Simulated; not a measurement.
**SnO: 5 runs along one coordinate**

System: SnO (slab, 8 atoms in the cell).
Method: DFT PBE+D3(BJ), scalar-relativistic, plane waves, PAW, PAW set soft_1, no spin polarisation.

The 5 runs differ only in the geometry, by a shift of atoms along one path in a fixed cell. The shift s is measured from run 3: Sn8 moves along the Cartesian direction (0.00, 1.00, 0.00), and Sn5, O6 and O7 with it in fixed proportion. The structure derives from an entry of the Crystallography Open Database.

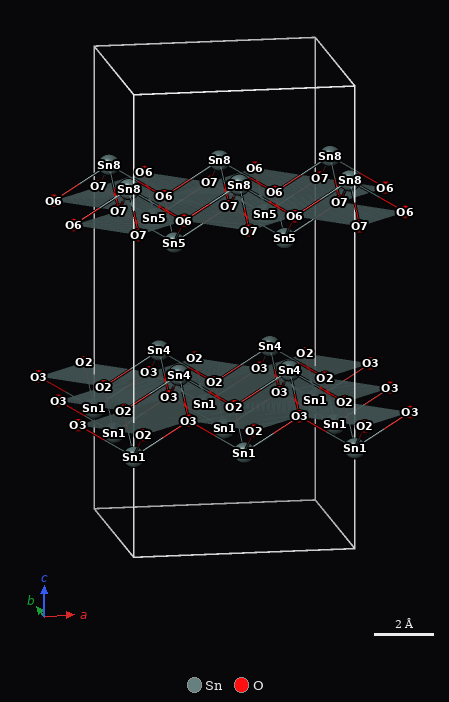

Figure 1. The structure of run 3 (polyhedral view of the 2 × 2 repeat of the cell, with the vacuum cut short, seen slightly off an axis; polyhedra are completed across the faces of the cell; atoms are numbered from 1 in the order of the input).

**Input of run 3**
```yaml
crystal:
  lattice:
    - [3.8201527101, 0.0002954416, 0.0]
    - [-0.0003145269, 3.8201527086, 0.0]
    - [0.0, 0.0, 22.2260751773]
  atoms:
    - { symbol: Sn, position: [0.9999452874, 0.9999452874, 0.202464896] }
    - { symbol: O, position: [0.9999461031, 0.4999461031, 0.2556240249] }
    - { symbol: O, position: [0.4999461031, 0.9999461031, 0.2556240249] }
    - { symbol: Sn, position: [0.4999452874, 0.4999452874, 0.3087831537] }
    - { symbol: Sn, position: [0.4999452874, 0.7499452874, 0.5067488299] }
    - { symbol: O, position: [0.4999444717, 1.2499444717, 0.5599079587] }
    - { symbol: O, position: [0.9999444717, 0.7499444717, 0.5599079587] }
    - { symbol: Sn, position: [0.9999452874, 1.2499452874, 0.6130670876] }
basis:
  ecutwfc: 420
kpoints:
  mp_grid: { grid: [7, 7, 1] }
hamiltonian:
  xc: pbe
  pseudopotentials: { kind: paw, paw: { folder: soft_1 } }
  dispersion: d3bj
scf:
  occupations: { method: gaussian, width: 0.05 }
output:
  forces: true
  eigenvalues: true
efield:
  axis: 3
  dipole_correction: true
  ramp_width: 0.04
```

Command:
```bash
dft run input.yaml --threads 1 --pin off --max-ram 3072MiB --backend cpu --events-out ev --progress --plain --runs-dir out
```

Run 2 differs from it as follows:
```diff
-    - { symbol: Sn, position: [0.4999452874, 0.7499452874, 0.5067488299] }
-    - { symbol: O, position: [0.4999444717, 1.2499444717, 0.5599079587] }
-    - { symbol: O, position: [0.9999444717, 0.7499444717, 0.5599079587] }
-    - { symbol: Sn, position: [0.9999452874, 1.2499452874, 0.6130670876] }
+    - { symbol: Sn, position: [0.4999452874, 0.6249452874, 0.5067488299] }
+    - { symbol: O, position: [0.4999444717, 1.1249444717, 0.5599079587] }
+    - { symbol: O, position: [0.9999444717, 0.6249444717, 0.5599079587] }
+    - { symbol: Sn, position: [0.9999452874, 1.1249452874, 0.6130670876] }
```

**Results, with one run withheld**

```tsv
run	shift s of Sn8 (Å)	free energy per atom, from the lowest run given (meV)	gap on the mesh (eV)	force along the path (eV/Å)
1	−0.9550	4.46	2.56	0.000
2	−0.4775	?	?	?
3	0.0000	2.17	2.59	0.029
4	0.4775	0.62	2.61	0.020
5	0.9550	0.00	2.61	0.000
```

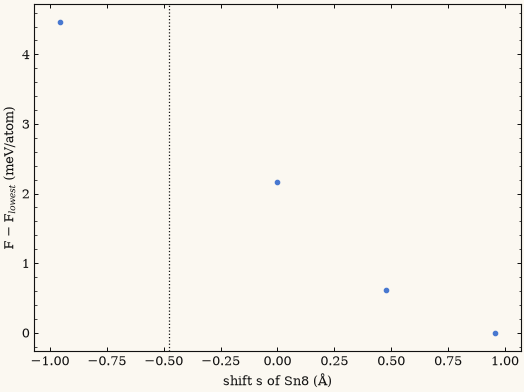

Figure 2. Free energy per atom of the runs given; the dotted line marks run 2.

Fit the runs given and predict run 2.

A quadratic polynomial in the coordinate, fitted to the 4 runs given, misses them by at most 0.26 meV per atom. With x = s − 0.1194, it reads F = 1.6901 − 2.3451 x + 0.24521 x² (meV per atom). At run 2 it gives 3.18 meV per atom, and the run itself gives 3.78. The slope of the fit gives a force −dF/ds of 0.021 eV/Å along the path (summed over the atoms that move), and the printed forces give 0.021 eV/Å. The fit has no minimum inside this range. So low a polynomial doesn't follow these energies more closely. The gap on the mesh goes, without turning, from 2.56 eV in run 1 to 2.61 eV in run 5; run 2 has 2.57 eV. These are gaps of this functional on this mesh, which can miss the band edges; they aren't the measured gap.

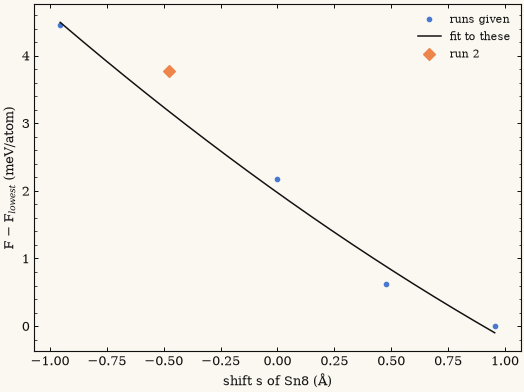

Figure 3. The fit and the withheld run.

**Output, shortened to warnings, some set-up lines, iterations and results (run 2)**
```
Warning: the atoms were moved onto the symmetric positions of the space group found under crystal.symmetry.tolerance 1.0e-5 (fractional; no operation is sought that the atoms, as they stand in a round, miss by more than twice it, and no atom is moved by as much as it), and the run uses the moved positions. Before a round's move an operation carried an atom to 6.23e-6 Å from where it should land, …
Basis set: ecut = 420 eV, 6355 PW (Γ), exchange–correlation on 54×54×300 points (8 copies of the dense FFT grid, shifted against one another)
Symmetry: 2 space group operations
k-points: 16 of 49 (time reversal used)
Initial density: superposition of atomic densities (neutral atoms: chi_scale 0, normalization atom)
[...]
SCF iter   1: F=—  HF=-26376.213116 eV  |F-HF|=—  |Δ(HF+E_count)|=         —  Δρ=9.27e-2  dr2=3.31e1  ethr=3.10e-3  p=0.000 e·Å  D=2.13e-7 V/Å  ΔV_dip=-0.00 eV  …
SCF iter   2: F=—  HF=-26370.099000 eV  |F-HF|=—  |Δ(HF+E_count)|=    6.11e0  Δρ=6.53e-2  dr2=1.03e1  ethr=3.10e-3  p=-0.000 e·Å  D=-2.78e-5 V/Å  ΔV_dip=0.00 eV  …
SCF iter   3: F=—  HF=-26368.165622 eV  |F-HF|=—  |Δ(HF+E_count)|=    1.93e0  Δρ=1.43e-2  dr2=6.21e-1  ethr=3.10e-3  p=-0.000 e·Å  D=-7.07e-6 V/Å  ΔV_dip=0.00 eV  …
SCF iter   4: F=—  HF=-26368.112233 eV  |F-HF|=—  |Δ(HF+E_count)|=   5.34e-2  Δρ=5.73e-3  dr2=1.83e-1  ethr=7.76e-4  p=0.000 e·Å  D=1.62e-5 V/Å  ΔV_dip=-0.00 eV  …
SCF iter   5: F=—  HF=-26368.080119 eV  |F-HF|=—  |Δ(HF+E_count)|=   3.21e-2  Δρ=1.98e-3  dr2=2.08e-2  ethr=2.28e-4  p=-0.000 e·Å  D=-8.86e-6 V/Å  ΔV_dip=0.00 eV  …
SCF iter   6: F=—  HF=-26368.076491 eV  |F-HF|=—  |Δ(HF+E_count)|=   3.63e-3  Δρ=3.70e-4  dr2=2.25e-3  ethr=2.59e-5  p=0.000 e·Å  D=1.43e-5 V/Å  ΔV_dip=-0.00 eV  …
SCF iter   7: F=—  HF=-26368.076383 eV  |F-HF|=—  |Δ(HF+E_count)|=   1.08e-4  Δρ=3.60e-4  dr2=6.64e-4  ethr=2.81e-6  p=-0.000 e·Å  D=-7.35e-6 V/Å  ΔV_dip=0.00 eV  …
SCF iter   8: F=—  HF=-26368.076245 eV  |F-HF|=—  |Δ(HF+E_count)|=   1.38e-4  Δρ=6.51e-5  dr2=1.85e-5  ethr=8.30e-7  p=0.000 e·Å  D=1.30e-5 V/Å  ΔV_dip=-0.00 eV  …
SCF iter   9: F=—  HF=-26368.076030 eV  |F-HF|=—  |Δ(HF+E_count)|=   2.15e-4  Δρ=3.60e-5  dr2=5.07e-6  ethr=2.32e-8  p=-0.000 e·Å  D=-1.87e-5 V/Å  ΔV_dip=0.00 eV  …
SCF iter  10: F=—  HF=-26368.076029 eV  |F-HF|=—  |Δ(HF+E_count)|=   8.91e-7  Δρ=8.53e-6  dr2=2.53e-7  ethr=6.34e-9  p=0.000 e·Å  D=3.89e-6 V/Å  ΔV_dip=-0.00 eV  …
SCF iter  11: F=-26368.076029 eV  HF=-26368.076029 eV  |F-HF|=1.64e-9  |Δ(HF+E_count)|=   1.57e-8  Δρ=1.82e-6  dr2=7.42e-9  ethr=1.25e-10  p=0.000 e·Å  D=8.62e-7 V/Å  …
SCF 1 converged in 11 iterations: F = -26368.076029 eV  dr2 = 7.42e-9
SCF converged after 11 iterations
Free energy (F): -26368.076029 eV
Harris-Foulkes:  -26368.076029 eV  (|F-HF|=1.64e-9)
Internal energy: -26368.076029 eV  (E = F + TS)
E sigma→0 (E₀):  -26368.076029 eV
Fermi energy:    2.279942 eV
Dipole field:    D = -0.000004 V/Å  (p = -0.000006 e·Å, saw-weighted, corrected)
Work function:   Φ+ = 3.8884 eV   Φ− = 3.8883 eV
Levels:          The Fermi level and band energies are counted from a zero that moves with the ramp; work functions are not
--- Per-component energies (eV) ---
  E_band       = -989.787819
  E_kinetic    = 1341.899018
  E_local      = -38558.151276  (includes V_loc(G=0)·N_el)
  E_nonlocal   = 790.023737
  E_hartree    = 18791.521669
  E_xc         = -788.118427
  E_vxc        = -683.437416  (∫ρ·V_xc dr)
  E_paw        = -18126.154189  (= ΣΔE_a)
  E_vpaw       = -1463.169655  (= ΣTr[D̂ρ^β])
  E_aug_tail   = 0.004190  (compensation charges beyond the density's cutoff)
  E_efield     = 0.000000  (sawtooth field / dipole correction)
  E_vefield    = 0.000000  (∫n·V_field dr)
  E_ewald      = 10182.120750
  E_disp       = -1.221501  (pairwise vdW)
  E_smearing   = -0.000000  (= −TS)
  E_closure    = 0.000000  (closes the sum)
  Σ components = -26368.076029   (vs F -26368.076029, Δ=0.00e0)
--- Forces (eV/Å), atoms counted from 1 ---
  atom   1  Sn     0.00000018    -0.00227643     0.01100734
  atom   2  O     -0.00000035     0.00438899    -0.00043835
  atom   3  O      0.00000090    -0.01129261    -0.00050448
  atom   4  Sn     0.00000098    -0.01231819    -0.01231826
  atom   5  Sn    -0.00000098     0.01231800     0.01229067
  atom   6  O     -0.00000090     0.01129318     0.00051175
  atom   7  O      0.00000035    -0.00438928     0.00044542
  atom   8  Sn    -0.00000018     0.00227635    -0.01099340
  max |Σ_I F_I| component: 6.94e-7 eV/Å
```

Warnings of the run: the structure was made exactly symmetric.

Time and hardware: 5 timed runs behind this (PBE+D3(BJ) single point; inputs of 8 atoms) needed 16 to 25 s of wall time each (median 25 s), on one thread of Arm Neoverse V2. The hosts were shared with other jobs. The program was a development build.
